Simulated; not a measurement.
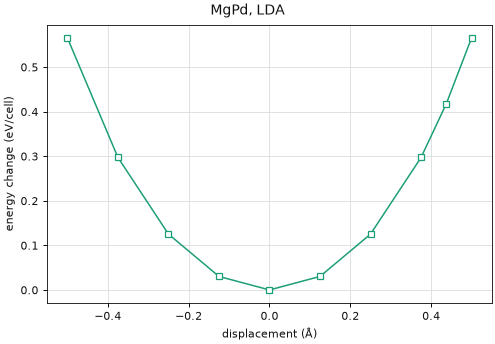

The picture above shows the energy change against displacement for MgPd, space group Pm-3m (No. 221).

Structure:
```xyz
2
Lattice="3.1600 0.0000 0.0000 0.0000 3.1600 0.0000 0.0000 0.0000 3.1600" Properties=species:S:1:pos:R:3 pbc="T T T"
Mg    0.0000    0.0000    0.0000
Pd    1.5800    1.5800    1.5800
```

How it was computed, with an electronic-structure code: all atoms of one element of a crystal moved along a line, all else fixed, by plane-wave density functional theory with PAW datasets, free energies less that of the undisturbed cell, pressure positive in compression; scalar-relativistic. Level: LDA, no spin polarisation.

- wave cutoff: 420 eV
- k mesh: 16×16×16
- occupations: Gaussian
- smearing width: 0.15 eV
- k shift: (0, 0, 0) (mesh steps)
- start: as given
- moved element: Mg
- direction: (0.7071, 0.7071, 0) (Cartesian unit vector)

The points at displacement −0.375, −0.125, 0.25 and 0.5 follow from computed ones by symmetry.

From this curve and the settings, what does the calculation give for the force along the direction (sum over moved atoms) and pressure at the same points?

The force along the direction (sum over moved atoms) falls from 2.60 eV/Å at displacement −0.5000 Å to −2.60 eV/Å at 0.5000 Å, and changes sign near 0.00 Å. The pressure goes from 3.341 GPa at displacement −0.5000 Å to 3.341 GPa at 0.5000 Å, not monotonically, with a low of −5.642 GPa at 0.0000 Å, and changes sign near −0.40 Å and 0.40 Å.

| displacement (Å) | force along the direction (sum over moved atoms) (eV/Å) | pressure (GPa) |
| --- | --- | --- |
| −0.5000 | 2.60 | 3.341 |
| −0.3750 | 1.73 | −0.712 |
| −0.2500 | 1.05 | −3.493 |
| −0.1250 | 0.49 | −5.112 |
| 0.0000 | 0.00 | −5.642 |
| 0.1250 | −0.49 | −5.112 |
| 0.2500 | −1.05 | −3.493 |
| 0.3750 | −1.73 | −0.712 |
| 0.4375 | −2.14 | 1.148 |
| 0.5000 | −2.60 | 3.341 |

Limits of the calculation: reference crystal is not relaxed.

Cost: 6 of the runs behind this (LDA single point; inputs of 2 atoms) took 2 to 12 s of wall time each (median 12 s), on one thread (processor not recorded). Launch command: `dft run input.yaml --threads 1 --pin off --max-ram 1228MiB --backend cpu --events-out ev --progress --plain --runs-dir out`. The program was a development build.
